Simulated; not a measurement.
The calculation's input:

```
crystal:
  lattice:
    - [-1.7635800872, 1.7635800872, -5.1884566772]
    - [7.0543203487, 0.0, 0.0]
    - [0.0, -7.0543203487, 0.0]
  atoms:
    - { symbol: B, position: [0.2860637981, 0.3215159495, 0.3215159495] }
    - { symbol: B, position: [0.2860637981, 0.8215159495, 0.3215159495] }
    - { symbol: B, position: [0.2860637981, 0.3215159495, 0.8215159495] }
    - { symbol: B, position: [0.2860637981, 0.8215159495, 0.8215159495] }
    - { symbol: B, position: [0.7139362019, 0.1784840505, 0.1784840505] }
    - { symbol: B, position: [0.7139362019, 0.6784840505, 0.1784840505] }
    - { symbol: B, position: [0.7139362019, 0.1784840505, 0.6784840505] }
    - { symbol: B, position: [0.7139362019, 0.6784840505, 0.6784840505] }
    - { symbol: C, position: [1.0, 0.25, 0.25] }
    - { symbol: C, position: [0.0, 0.75, 0.25] }
    - { symbol: C, position: [1.0, 0.25, 0.75] }
    - { symbol: C, position: [0.0, 0.75, 0.75] }
    - { symbol: Ni, position: [0.5, 0.875, 0.125] }
    - { symbol: Ni, position: [0.5, 0.375, 0.125] }
    - { symbol: Ni, position: [0.5, 0.875, 0.625] }
    - { symbol: Ni, position: [0.5, 0.375, 0.625] }
    - { symbol: Ni, position: [0.5, 0.125, 0.375] }
    - { symbol: Ni, position: [0.5, 0.625, 0.375] }
    - { symbol: Ni, position: [0.5, 0.125, 0.875] }
    - { symbol: Ni, position: [0.5, 0.625, 0.875] }
    - { symbol: Yb, position: [0.0, 0.0, 0.0] }
    - { symbol: Yb, position: [0.0, 0.5, 0.0] }
    - { symbol: Yb, position: [0.0, 0.0, 0.5] }
    - { symbol: Yb, position: [0.0, 0.5, 0.5] }
basis:
  ecutwfc: 420
  xc_grid: 2
kpoints:
  mp_grid: { grid: [4, 3, 3], shift: [0.5, 0.0, 0.0] }
hamiltonian:
  xc: pbe
scf:
  occupations: { method: gaussian, width: 0.05 }
output:
  forces: true
  stress: true
  eigenvalues: true
  write_density: true
  write_potential: true
  elf: true
  volumetric_format: npy
```

Command:

```sh
dft run input.yaml --threads 8 --pin off --max-ram 14336MiB --backend cpu --events-out ev --progress --plain --runs-dir out
```

Space group I4/mmm; a structure from a database of computed crystals, not necessarily the ambient phase; computed without spin polarisation; no Hubbard U on the f states and no spin–orbit coupling.

Computed with an electronic-structure code, DFT PBE, scalar-relativistic, plane waves, PAW.

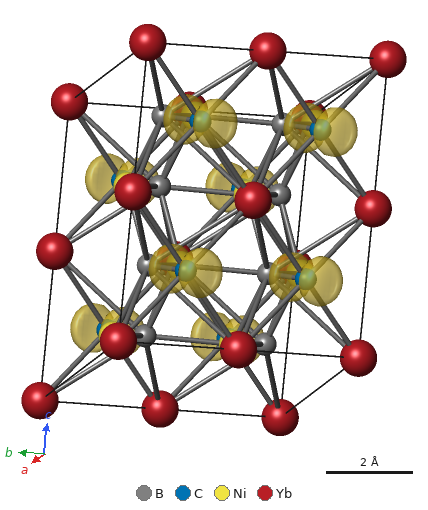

YbNi2B2C. Isosurface of the ELF at 0.8 (yellow), seen at an oblique angle. Core shells and regions of very low density are left out. Sticks mark near contacts.

Q: Identify the bonds, lone pairs and shells in this picture.

A: The surface consists of eight regions between bonded B–C atoms, counted in one cell of 24 atoms. Any copies at cell faces, edges or corners count once.

Values along the shortest contacts:
B–C (1.48 Å): the ELF peaks at about 0.90 between the atoms. Ni–B (2.08 Å): the ELF peaks at about 0.70 in the valence shell of B, 0.7 Å from its nucleus, and is about 0.35 at the midpoint.

Q: Metal or insulator at this level of theory?

A: It has no gap at the Fermi level at this level of theory.

Time and hardware: the PBE single point behind this (24 atoms in its input) needed 8.8 s of wall time on 8 threads of Arm Neoverse V2, with a peak memory of 2 GiB. The host was shared with other jobs. The program was a development build.
